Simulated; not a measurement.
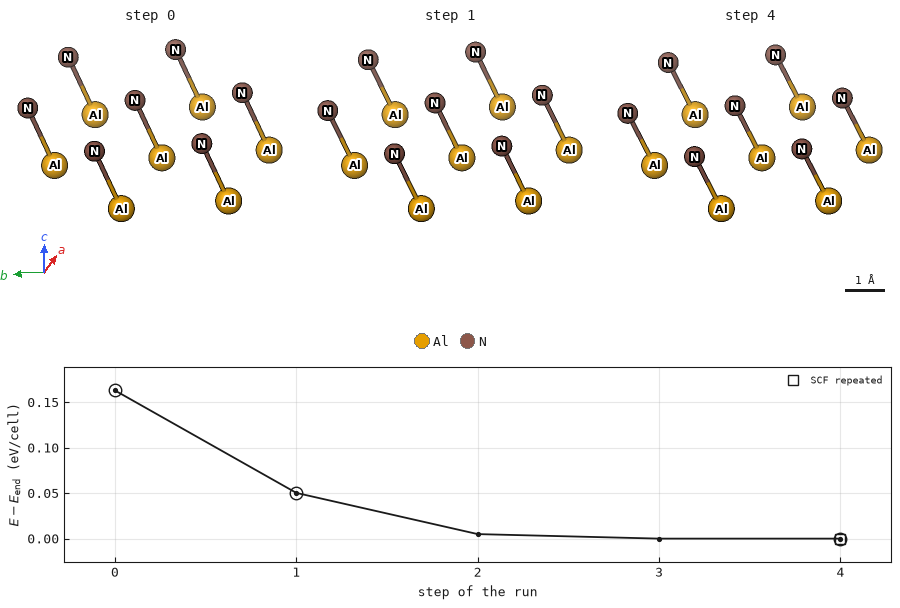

Frames of a constrained relaxation of a slab of composition Al₉N (cut from the P6_3/mmc phase), marked on the history of the run. The picture is a ball-and-stick view of the atoms within 4.2 Å of the atom that moves most (axes of the 3 × 2 repeat of the cell, outlined in the plane, without the vacuum), seen from a free direction.

Case: N over the place (0/4, 1/4) of the surface cell, its height relaxed. The slab is the (0 0 1) face of Al with N on it. 9 atoms are held fixed.

All numbers below come from DFT PBEsol, scalar-relativistic, plane waves, PAW. Set-up: plane-wave cutoff 420 eV; k-point mesh 12 × 12 × 1; occupations gaussian; smearing width 0.1 eV; no spin polarisation; dipole correction; atoms relaxed in a fixed cell; force threshold 0.02 eV/Å; at most 25 steps.

Q: What happens along the run?

A: After 3 accepted moves (4 points after the start) the energy has fallen by 0.163 eV per cell of the calculation. Largest force component left free by the constraints: 1.8 eV/Å at the start, 0.0038 eV/Å at the end. 1 step only repeated the SCF at the same geometry. The N atom moves most: 0.16 Å along the normal (−c). Al stays in place. The cell stays as it was. Some distances before and after: Al–N 1.935 → 1.785 Å. From step 0 to 1: the N atom moves most (0.08 Å), energy −0.113 eV per cell of the calculation. From step 1 to 4: the N atom moves most (0.08 Å), energy −50.3 meV per cell of the calculation.

```json
{"step": "0", "E − E(0), meV/atom": "0.00", "largest force component, eV/Å": "1.7899", "note": ""}
{"step": "1", "E − E(0), meV/atom": "-11.27", "largest force component, eV/Å": "1.1092", "note": ""}
{"step": "2", "E − E(0), meV/atom": "-15.80", "largest force component, eV/Å": "0.4083", "note": ""}
{"step": "3", "E − E(0), meV/atom": "-16.30", "largest force component, eV/Å": "0.0046", "note": ""}
{"step": "4", "E − E(0), meV/atom": "-16.30", "largest force component, eV/Å": "0.0038", "note": "same geometry, SCF repeated"}
```

Limits of the set-up: the periodic images lie only 2.8 Å apart, so the values are limited by the cell's size.

Run time: the PBEsol relaxation behind this (10 atoms in its input) took 5.6 min (wall time) on one thread of Intel Xeon at 2.7 GHz, with a peak memory of 0.75 GiB. Command: `dft run input.yaml --threads 1 --pin off --max-ram 2560MiB --backend cpu --events-out ev --progress --plain --runs-dir out`. The host was shared, so the time is rough. The program was a development build.
